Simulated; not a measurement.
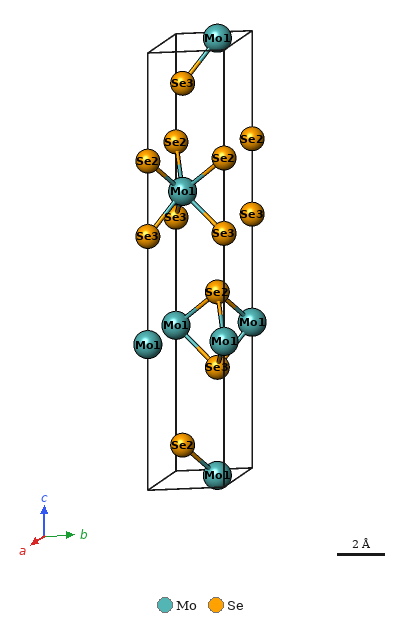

**Figure 1.** The structure (ball-and-stick view of the cell 3 times as large as that of the calculation, set on its symmetry axes, seen slightly off an axis; atoms are numbered from 1 in the order of the input). An atom can appear more than once, as a periodic image.

**MoSe2: single-point calculation**

System: MoSe2 (R3m, 3 atoms in the cell).
Method: DFT PBE, spin-orbit coupling, plane waves, PAW.

The structure derives from an entry of the Crystallography Open Database. The run did not end well. It belongs to a series of runs on one base structure; here: states of the whole zone by energy, transport at constant relaxation time. Figures and captions count atoms from 1; the log counts them from 0 in places.

## Log
```
basis.fft_grid_basis auto: the FFT boxes are laid along the combinations [[1, 0, -1], [0, 1, -1], [0, 0, 1]] of the cell's own vectors, 3.292, 3.292 and 6.738 Å long. The dense box has 24×24×48 points. Along the cell's own vectors, as sized, it would have 48×48×48, 4.00 times as many. Of the 6 symmetry operations that the crystal satisfies within crystal.symmetry.tolerance (time reversal apart; of a slab, those that keep its plane) the dense box along the cell's own vectors carries 6, and the one as laid loses 4 of those. basis.fft_grid_basis: typed keeps the cell's own vectors: state it where this run's energies or levels are differenced outside the engine with another run's, or held beside a run that keeps those vectors.
Engine: dft, x86_64-unknown-linux-gnu
Pseudopotentials: kind: paw_fr
Pseudopotential: Mo, paw_fr, valence charge 14, recommended cutoff 420 eV (normal), Mo.paw#standard-fr
Pseudopotential: Se, paw_fr, valence charge 16, recommended cutoff 420 eV (normal), Se.paw#standard-fr
Functional definition: PBE
  parameter kappa = 0.804
  parameter beta = 0.06672455060314922
  exchange = pbe_x(kappa = kappa, mu = beta*pi^2/3)
  correlation = pbe_c(beta = beta)
non-collinear run that drives no moment, with spin-orbit: no starting moment large enough to seed its density (crystal.atoms[].spin), no starting occupations that ask for one, no magnetisation constraint and no magnetic field, so the semilocal B_xc is pinned to zero
Crystal: 3 atoms, lattice volume = 60.667 Å³
Basis set: ecut = 420 eV, 1209 PW (Γ), FFT grids on a1−a3, a2−a3, a3, exchange–correlation on 48×48×96 points (8 copies of the dense FFT grid, shifted against one another)
Bands: 56, of which v1, the nominal top of the filled ones, is band 46 counted from 1 (45 counted from 0)
Symmetry: 6 space group operations + 6 with time reversal
Magnetic group: BNS 160.66 (UNI 1296), of the structure as read, at distance tolerance 3.9e-5 Å
k-points: 116 of 1000 (time reversal used)
Projection manifold: j_resolved (fully-relativistic pseudo-atomic orbitals)
Non-local potential: Mo, projectors of the file, l = 0: 3, l = 1: 4, l = 2: 4, l = 3: 2
Non-local potential: Se, projectors of the file, l = 0: 2, l = 1: 4, l = 2: 6, l = 3: 2
PAW form: soft (Blöchl's): semilocal exchange-correlation on the pseudo side does not see the compensation charge
PAW one-centre angular grid: Mo, 590 points (default); XC on 64 Gauss nodes
PAW one-centre angular grid: Se, 590 points (default); XC on 96 Gauss nodes
Initial density: superposition of atomic densities (chi_scale 0.1, normalization cell, long waves kept (reshape's long-wave potential 0.09 eV rms))
Initial wavefunctions: pseudopotential atomic-orbital guess
Functional: x = pbe(κ = 0.804, μ = 0.2195149727645171), c = pbe(β = 0.06672455060314922)
SCF iter   1: F=—  HF=-15898.352120 eV  |F-HF|=—  |Δ(HF+E_count)|=         —  Δρ=4.07e-2  dr2=2.75e0  dr2_m=0.00e0 (ungated)  ethr=3.10e-3  |M|=0.00e0 ∫|m|=0.00e0 μB  |m|>n=0.0e0 m-floor=0.0e0 τ_xc=0.0e0  β_m=0.30  ⟨swp⟩=8.5  Hψ=29968  notcnv=0  defer=10
preconditioner: auto → Resta (q_TF=auto, 2.605 Å⁻¹)  ε∞=6.4  [insulator: Δε(μ)=0.753 eV  Ē_g=8.674 eV  σ=0.050 eV  W_gap=1.00  n_scr=22 (ndim 8)  ℏωp=20.2 eV  f_vac=0.017  D(μ)=0.00/eV (n_scr^D=0)  ε∞_Penn≈6.4]
spin=Noncollinear: Resta preconditioning applied to the charge; magnetization (m_x, m_y, m_z) channels mix plain (no charge-response kernel on spin).
SCF iter   2: F=—  HF=-15898.031135 eV  |F-HF|=—  |Δ(HF+E_count)|=   3.21e-1  Δρ=3.16e-2  dr2=1.36e0  dr2_m=0.00e0 (ungated)  ethr=3.10e-3  |M|=0.00e0 ∫|m|=0.00e0 μB  |m|>n=0.0e0 m-floor=0.0e0 τ_xc=0.0e0  β_m=0.65  ⟨swp⟩=2.0  Hψ=8428  notcnv=0  defer=239
SCF iter   3: F=—  HF=-15897.696940 eV  |F-HF|=—  |Δ(HF+E_count)|=   3.34e-1  Δρ=1.08e-2  dr2=2.03e-1  dr2_m=0.00e0 (ungated)  ethr=2.97e-3  |M|=0.00e0 ∫|m|=0.00e0 μB  |m|>n=0.0e0 m-floor=0.0e0 τ_xc=0.0e0  β_m=0.56  ⟨swp⟩=2.0  Hψ=8798  notcnv=0  defer=241
SCF iter   4: F=—  HF=-15897.673374 eV  |F-HF|=—  |Δ(HF+E_count)|=   2.36e-2  Δρ=3.90e-3  dr2=1.10e-2  dr2_m=0.00e0 (ungated)  ethr=4.41e-4  |M|=0.00e0 ∫|m|=0.00e0 μB  |m|>n=0.0e0 m-floor=0.0e0 τ_xc=0.0e0  β_m=0.78  ⟨swp⟩=2.0  Hψ=8398  notcnv=0  defer=240
SCF iter   5: F=—  HF=-15897.674530 eV  |F-HF|=—  |Δ(HF+E_count)|=   1.16e-3  Δρ=9.50e-4  dr2=2.44e-3  dr2_m=0.00e0 (ungated)  ethr=2.39e-5  |M|=0.00e0 ∫|m|=0.00e0 μB  |m|>n=0.0e0 m-floor=0.0e0 τ_xc=0.0e0  β_m=0.89  ⟨swp⟩=2.0  Hψ=9421  notcnv=0  defer=240
SCF iter   6: F=—  HF=-15897.674766 eV  |F-HF|=—  |Δ(HF+E_count)|=   2.37e-4  Δρ=3.32e-4  dr2=1.17e-4  dr2_m=0.00e0 (ungated)  ethr=5.31e-6  |M|=0.00e0 ∫|m|=0.00e0 μB  |m|>n=0.0e0 m-floor=0.0e0 τ_xc=0.0e0  β_m=0.94  ⟨swp⟩=2.0  Hψ=7875  notcnv=0  defer=240
SCF iter   7: F=—  HF=-15897.674894 eV  |F-HF|=—  |Δ(HF+E_count)|=   1.28e-4  Δρ=8.63e-5  dr2=5.56e-6  dr2_m=0.00e0 (ungated)  ethr=2.54e-7  |M|=0.00e0 ∫|m|=0.00e0 μB  |m|>n=0.0e0 m-floor=0.0e0 τ_xc=0.0e0  β_m=0.77  ⟨swp⟩=2.0  Hψ=11196  notcnv=0  defer=240
SCF iter   8: F=—  HF=-15897.674891 eV  |F-HF|=—  |Δ(HF+E_count)|=   3.88e-6  Δρ=4.51e-5  dr2=1.20e-6  dr2_m=0.00e0 (ungated)  ethr=1.21e-8  |M|=0.00e0 ∫|m|=0.00e0 μB  |m|>n=0.0e0 m-floor=0.0e0 τ_xc=0.0e0  β_m=0.89  ⟨swp⟩=2.0  Hψ=11364  notcnv=0  defer=240
SCF iter   9: F=—  HF=-15897.674894 eV  |F-HF|=—  |Δ(HF+E_count)|=   3.64e-6  Δρ=9.93e-6  dr2=9.16e-8  dr2_m=0.00e0 (ungated)  ethr=2.17e-10  |M|=0.00e0 ∫|m|=0.00e0 μB  |m|>n=0.0e0 m-floor=0.0e0 τ_xc=0.0e0  β_m=0.86  ⟨swp⟩=10.2  Hψ=32772  notcnv=0
SCF iter  10: F=-15897.674894 eV  HF=-15897.674894 eV  |F-HF|=7.22e-9  |Δ(HF+E_count)|=   8.33e-8  Δρ=4.72e-6  dr2=2.19e-8  dr2_m=0.00e0 (ungated)  ethr=1.99e-10  |M|=0.00e0 ∫|m|=0.00e0 μB  |m|>n=0.0e0 m-floor=0.0e0 τ_xc=0.0e0  ⟨swp⟩=4.9  Hψ=23865  notcnv=0
SCF 1 converged in 10 iterations: F = -15897.674894 eV  dr2 = 2.19e-8
  greatest PAW one-centre occupation: 0.999 electrons in one spin orbital (limit 2), on the Se atom at site 1 (counted from 0), in its partial waves of l = 2
```

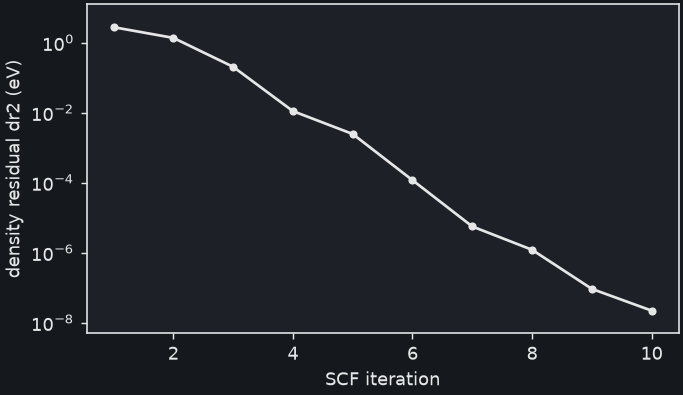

**Figure 2.** Convergence of the self-consistent field: density residual dr2 against the SCF iteration. The run ended after 10 iterations.

```
NSCF: frozen V_eff on 8 k-points
```

This output came from the following input.

## Input
```yaml
crystal:
  lattice:
    - [1.6459478239, 0.9502884192, 6.464412367]
    - [-1.6459478239, 0.9502884192, 6.464412367]
    - [0.0, -1.9005768384, 6.464412367]
  atoms:
    - { symbol: Mo, position: [0.6668375762, 0.6668375762, 0.6668375762] }
    - { symbol: Se, position: [0.2472727986, 0.2472727986, 0.2472727986] }
    - { symbol: Se, position: [0.4196562919, 0.4196562919, 0.4196562919] }
basis:
  ecutwfc: 420
  ecutrho_ratio: 4
kpoints:
  mp_grid: { grid: [10, 10, 10] }
hamiltonian:
  xc: pbe
scf:
  occupations: { method: gaussian, width: 0.05 }
output:
  forces: true
  stress: true
  eigenvalues: true
  populations: true
  states_by_energy: { minimum_broadening: 0.05 }
magnetization:
  noncollinear: true
  spin_orbit: true
```

Launched with:
```bash
dft run input.yaml --threads 4 --pin off --max-ram 9216MiB --backend cpu --events-out ev --progress --plain --runs-dir out
```

## What the run reported

| quantity | value |
| --- | --- |
| outcome | stopped at the time limit |
| space group (tolerance 0.01 Å) | R3m (160) |
| hardware | 4 threads of AMD EPYC (Zen 3), 189 GiB of memory available, shared host |
| wall time | 18 min (CPU time 55 min) |
| peak memory | 2.7 GiB |

## What went wrong

The run was cut off by its time limit, so the output is incomplete.
